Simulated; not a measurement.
## Run report: Cu, single-point calculation (part 2 of 2)

Continued. System: Cu (slab, 12 atoms in the cell). Method: DFT, PBEsol, plane waves, PAW, no spin polarisation; cutoff 350 eV, 14×8×1 k-mesh, Gaussian smearing of 0.1 eV. The structure derives from a Materials Project entry. The settings are looser than a standard set-up, so the numbers are not reference values.

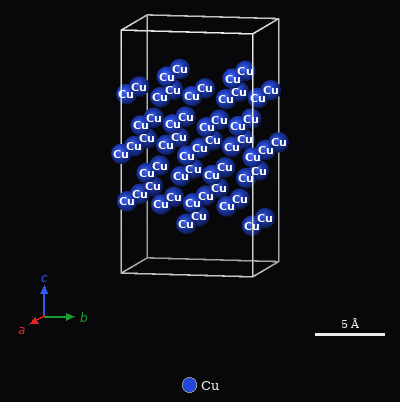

Figure 1. The input geometry (spheres-only view of the 2 × 2 repeat of the cell, with the vacuum cut short, seen slightly off an axis). An atom can appear more than once, as a periodic image.

Output, continued:
```
  k-point 0: bands = ["-107.0896", "-107.0870", "-107.0722", "-107.0686", "-107.0665", "-107.0642", "-106.9573", "-106.9572", "-106.8550", "-106.8550", "-106.3551", "-106.3551", "-64.6623", "-64.6533", "-64.6490", "-64.6478", "-64.6078", "-64.6011", "-64.5850", "-64.5738", "-64.5715", "-64.5692", "-64.5683", "-64.5627", "-64.5618", "-64.5599", "-64.5578", "-64.5487", "-64.5438", "-64.5366", "-64.5025", "-64.5022", "-64.4579", "-64.4576", "-64.4512", "-64.4511", "-64.3899", "-64.3898", "-64.3603", "-64.3603", "-64.3380", "-64.3380", "-63.9183", "-63.9183", "-63.8908", "-63.8907", "-63.8366", "-63.8365", "-4.1899", "-3.3429", "-2.1221", "-0.8767", "-0.0608", "0.0538", "0.2556", "0.3693", "0.5869", "0.7295", "0.9601", "0.9604", "1.2516", "1.2701", "1.4232", "1.5286", "1.6485", "1.8552", "1.9264", "1.9288", "2.0654", "2.0982", "2.1999", "2.2261", "2.2909", "2.3846", "2.3936", "2.4400", "2.4602", "2.5192", "2.5246", "2.5607", "2.6126", "2.6275", "2.6911", "2.7106", "2.7437", "2.7592", "2.7904", "2.8544", "2.8573", "2.8667", "2.9724", "2.9767", "3.0060", "3.0580", "3.1114", "3.1184", "3.1253", "3.2565", "3.2830", "3.3510", "3.3575", "3.4451", "3.5070", "3.5644", "3.5847", "3.6227", "3.6692", "3.6733", "3.6954", "3.8689", "3.8750", "3.9134", "3.9150", "4.3450", "4.6801", "5.2843", "5.4913", "5.6963", "5.7530", "6.4405", "6.9173", "7.7352", "7.7864", "9.4598", "9.8009", "9.9851", "10.6611", "11.2038", "11.3906", "12.1859", "12.1886", "12.7540", "12.8919", "13.9375", "13.9669", "14.6585", "14.8339"]
  k-point 1: bands = ["-107.0894", "-107.0869", "-107.0724", "-107.0688", "-107.0664", "-107.0642", "-106.9572", "-106.9572", "-106.8550", "-106.8550", "-106.3551", "-106.3551", "-64.6601", "-64.6527", "-64.6468", "-64.6443", "-64.6084", "-64.6032", "-64.5845", "-64.5752", "-64.5727", "-64.5711", "-64.5672", "-64.5661", "-64.5614", "-64.5587", "-64.5559", "-64.5488", "-64.5465", "-64.5370", "-64.5011", "-64.5008", "-64.4576", "-64.4574", "-64.4512", "-64.4512", "-64.3913", "-64.3913", "-64.3603", "-64.3603", "-64.3383", "-64.3383", "-63.9184", "-63.9184", "-63.8907", "-63.8907", "-63.8366", "-63.8366", "-4.0765", "-3.2340", "-2.0231", "-0.7988", "-0.1128", "-0.0245", "0.0887", "0.2981", "0.5522", "0.7293", "0.9498", "0.9646", "1.2125", "1.3557", "1.3981", "1.5635", "1.6209", "1.8488", "1.8992", "1.9690", "2.0333", "2.1125", "2.1628", "2.2477", "2.2648", "2.3456", "2.3949", "2.4204", "2.4321", "2.4585", "2.5122", "2.5181", "2.5774", "2.5876", "2.6605", "2.6787", "2.7251", "2.7748", "2.7855", "2.8176", "2.8761", "2.8857", "2.9199", "2.9305", "2.9664", "3.0362", "3.1124", "3.1248", "3.2068", "3.2938", "3.3420", "3.3630", "3.4204", "3.4840", "3.5256", "3.5346", "3.5940", "3.6530", "3.6552", "3.6949", "3.7072", "3.8686", "3.8744", "3.9109", "3.9131", "4.1267", "4.4132", "4.4770", "4.9973", "5.9162", "6.4009", "6.8098", "7.0203", "8.0611", "8.0839", "9.5622", "9.9779", "10.0536", "10.8233", "11.2150", "11.4280", "12.1649", "12.4677", "12.6589", "12.9436", "13.6294", "14.1993", "14.6868", "14.8320"]
  k-point 2: bands = ["-107.0887", "-107.0866", "-107.0729", "-107.0693", "-107.0663", "-107.0644", "-106.9572", "-106.9572", "-106.8550", "-106.8550", "-106.3551", "-106.3551", "-64.6548", "-64.6479", "-64.6424", "-64.6350", "-64.6110", "-64.6066", "-64.5856", "-64.5815", "-64.5759", "-64.5740", "-64.5684", "-64.5664", "-64.5587", "-64.5567", "-64.5558", "-64.5527", "-64.5488", "-64.5381", "-64.4973", "-64.4972", "-64.4571", "-64.4570", "-64.4514", "-64.4514", "-64.3952", "-64.3952", "-64.3602", "-64.3602", "-64.3390", "-64.3389", "-63.9184", "-63.9184", "-63.8907", "-63.8907", "-63.8366", "-63.8366", "-3.7404", "-2.9129", "-1.7368", "-0.7544", "-0.5801", "-0.3320", "0.0695", "0.1890", "0.5153", "0.6978", "0.9445", "0.9605", "1.1610", "1.2933", "1.4614", "1.5696", "1.6304", "1.8380", "1.9018", "1.9359", "2.0589", "2.0908", "2.1891", "2.2221", "2.2281", "2.2526", "2.2941", "2.3019", "2.3706", "2.3897", "2.4451", "2.4659", "2.5052", "2.5323", "2.6030", "2.6171", "2.6614", "2.6698", "2.7165", "2.7857", "2.8455", "2.8513", "2.9016", "2.9876", "3.0340", "3.0645", "3.1500", "3.2017", "3.2850", "3.3094", "3.3964", "3.4049", "3.4251", "3.4828", "3.5252", "3.5399", "3.5909", "3.6087", "3.6441", "3.6748", "3.7135", "3.7939", "3.8685", "3.8729", "3.9043", "3.9078", "3.9256", "4.2082", "5.0125", "5.3133", "6.3196", "7.0088", "7.6353", "8.6405", "9.0486", "9.9010", "10.3516", "10.4915", "11.1041", "11.4362", "11.7418", "11.9620", "12.6346", "12.8224", "13.0866", "13.4576", "14.0274", "14.3902", "14.5785"]
  k-point 57: bands = ["-107.0804", "-107.0804", "-107.0656", "-107.0642", "-107.0624", "-107.0610", "-106.9516", "-106.9516", "-106.8495", "-106.8495", "-106.3494", "-106.3494", "-64.6555", "-64.6520", "-64.6438", "-64.6419", "-64.6387", "-64.6286", "-64.6153", "-64.6107", "-64.6048", "-64.5937", "-64.5918", "-64.5826", "-64.5807", "-64.5765", "-64.5742", "-64.5673", "-64.5673", "-64.5622", "-64.5148", "-64.5145", "-64.4924", "-64.4924", "-64.4541", "-64.4541", "-64.4216", "-64.4216", "-64.3931", "-64.3931", "-64.3349", "-64.3349", "-63.9850", "-63.9850", "-63.8856", "-63.8856", "-63.8311", "-63.8311", "0.2336", "0.2401", "0.2845", "0.3623", "0.5309", "0.6186", "0.6409", "0.7314", "0.8423", "0.9198", "0.9854", "0.9935", "1.2729", "1.2755", "1.4000", "1.4068", "1.4637", "1.6468", "1.7133", "1.8369", "1.8807", "1.9819", "2.0202", "2.0839", "2.0895", "2.1255", "2.2555", "2.3094", "2.3357", "2.4314", "2.4775", "2.5335", "2.5361", "2.6618", "2.7825", "2.8515", "2.8847", "2.9267", "3.0532", "3.1477", "3.2234", "3.2862", "3.3634", "3.3986", "3.4297", "3.4646", "3.4746", "3.5371", "3.5784", "3.6038", "3.6399", "3.6734", "3.6801", "3.7223", "3.7300", "3.7673", "3.7866", "3.8037", "3.9290", "3.9336", "5.1416", "5.1833", "5.3760", "5.5135", "5.6615", "6.1533", "6.5143", "6.5977", "7.3399", "7.8367", "8.4226", "8.8220", "10.2198", "10.3155", "10.5563", "11.2041", "11.3668", "11.4556", "11.8469", "12.4168", "12.7261", "12.9043", "13.4287", "13.5268", "13.7316", "14.2763", "14.5468", "14.5864", "14.7372"]
```

This output came from the following input.

The input:
```yaml
crystal:
  lattice:
    - [2.5205910259, 0.0, 0.0]
    - [-1.260295513, 4.6594847538, 0.0]
    - [0.0, 0.0, 26.2497401493]
  atoms:
    - { symbol: Cu, position: [0.4390143062, 0.8780286125, 0.285717114] }
    - { symbol: Cu, position: [0.7804633151, 0.5609266302, 0.3469407957] }
    - { symbol: Cu, position: [0.0487531169, 0.0975062338, 0.3591855321] }
    - { symbol: Cu, position: [0.3902021258, 0.7804042516, 0.4204092138] }
    - { symbol: Cu, position: [0.6584919276, 0.3169838551, 0.4326539501] }
    - { symbol: Cu, position: [0.9999409365, 0.9998818729, 0.4938776318] }
    - { symbol: Cu, position: [0.2682307382, 0.5364614765, 0.5061223682] }
    - { symbol: Cu, position: [0.6096797471, 0.2193594943, 0.5673460499] }
    - { symbol: Cu, position: [0.8779695489, 0.7559390978, 0.5795907862] }
    - { symbol: Cu, position: [0.2194185578, 0.4388371156, 0.6408144679] }
    - { symbol: Cu, position: [0.4877083596, 0.9754167192, 0.6530592043] }
    - { symbol: Cu, position: [0.8291573685, 0.658314737, 0.714282886] }
basis:
  ecutwfc: "350 eV"
kpoints:
  mp_grid: { grid: [14, 8, 1] }
hamiltonian:
  xc: pbesol
scf:
  occupations: { method: gaussian, width: 0.1 }
  convergence: { dr2_threshold: 1.0e-09 }
output:
  forces: true
  eigenvalues: true
  stress: true
efield:
  axis: 3
  dipole_correction: true
  ramp_width: 0.04
```

Launched with:
```bash
dft run input.yaml --threads 2 --pin off --max-ram 5120MiB --backend cpu --events-out ev --progress --plain --runs-dir out
```

Results in brief:

| quantity | value |
| --- | --- |
| outcome | converged |
| electrons treated | 228 |
| free energy | −79061.6724 eV |
| Fermi energy | 5.289 eV |
| gap on the k-point mesh | none (metallic) |
| largest force (length of the vector) | 0.689 eV/Å |
| hardware | 2 threads of Intel Xeon (Sapphire Rapids), 32 GiB of memory available, shared host |
| wall time | 2.4 min (CPU time 4.8 min) |
| peak memory | 1.5 GiB |

Remarks:

Settings chosen away from the usual ones: basis.ecutwfc set to 350 eV (from 420); scf.convergence.dr2_threshold set to 1e-09. These settings are looser than, or depart from, a standard set-up, so the numbers are not reference values for this system. Warnings of the run: the cutoff is below the recommended one; the k-point mesh lowers the symmetry that the run can use; the density in the vacuum is higher than it should be, so vacuum levels may be off.
